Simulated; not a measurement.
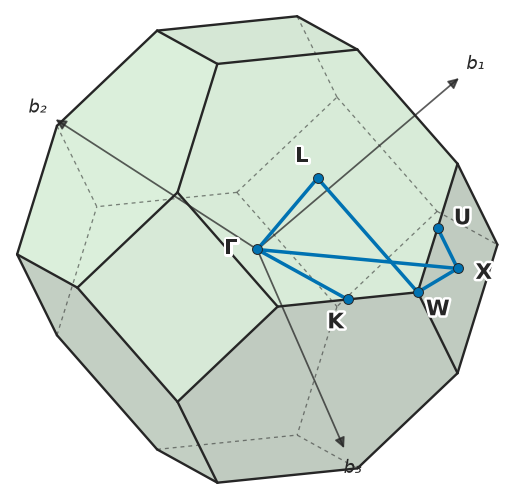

Crystal: MgSe, the end point of a relaxation (final pressure about 12 GPa) with DFT LDA, scalar-relativistic, plane waves, PAW. The figure shows the first Brillouin zone with its special points and a band path. All values are computed from the atomic coordinates in the standard setting (tolerance 0.002 Å).

Labels and path follow the convention of Hinuma et al. (2017), as computed by seekpath; the arrows show the directions of the reciprocal primitive vectors b₁, b₂, b₃.

> Which Bravais lattice has this zone?

A face-centred cubic lattice (cF; extended symbol cF2). The zone is a truncated octahedron in its combinatorial type: 14 faces (6 with 4 edges, 8 with 6 edges), 36 edges, 24 vertices.

> Write the standard path through the labelled points.

Γ–X–U | K–Γ–L–W–X

Timing: the LDA cell relaxation behind this (2 atoms in its input) needed 21 s of wall time on one thread (processor not recorded). The program was a development build.
